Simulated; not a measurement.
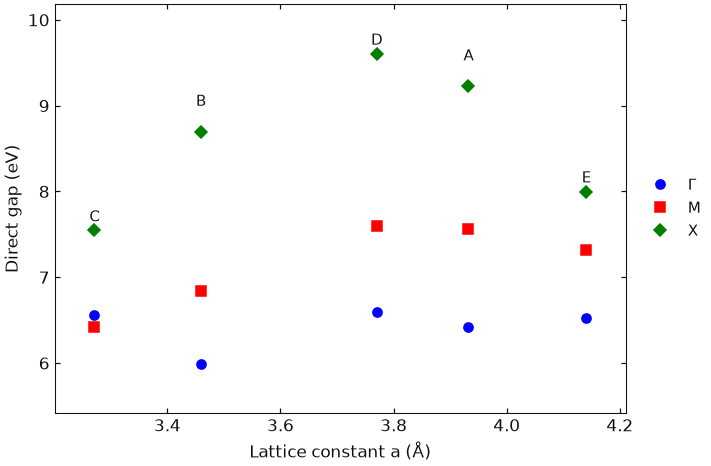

Direct gap at each named k point, for five CsCl-type crystals against the lattice constant, each in a cell relaxed with r2SCAN. All by the program with HSE06, without spin-orbit coupling, no moments; potentials: built-in PAW set.

> Which letter is which compound? They are NaCl, CsCl, KCl, RbCl and LiCl.

A is RbCl; B is NaCl; C is LiCl; D is KCl; E is CsCl.

> How does the value at Γ change from Li to Cs?

LiCl 6.56, NaCl 5.99, KCl 6.60, RbCl 6.42 and CsCl 6.53 eV: it doesn't move in one direction down the group.

```
compound  a (Å)  k mesh  Γ (eV)  M (eV)  X (eV)  smallest gap found (eV)
    LiCl  3.271   6×6×6    6.56    6.42    7.54                     5.68
    NaCl  3.460   6×6×6    5.99    6.84    8.70                     5.43
     KCl  3.771   6×6×6    6.60    7.60    9.60                     6.37
    RbCl  3.932   4×4×4    6.42    7.56    9.22                     6.32
    CsCl  4.141   4×4×4    6.53    7.32    8.00                     6.53
```

The PAW data sets were made with another functional. The usual form of LiCl is rocksalt. The usual form of NaCl is rocksalt. The usual form of KCl is rocksalt. The usual form of RbCl is rocksalt. CsCl: spin-orbit coupling is left out, which matters for Cs. In LiCl, NaCl, KCl and RbCl the smallest gap is indirect or lies off these points.

Timing: 5 timed runs behind this (HSE06 single point; inputs of 2 atoms) needed 13 s to 2 min of wall time each (median 18 s), on 2 to 4 threads of various AMD EPYC and Arm Neoverse processors (where recorded). Launch command of the longest: `dft run input.yaml --threads 2 --pin off --max-ram 2211MiB --backend cpu --events-out ev --progress --plain --runs-dir out`. Some hosts were shared with other jobs. The program was a development build.
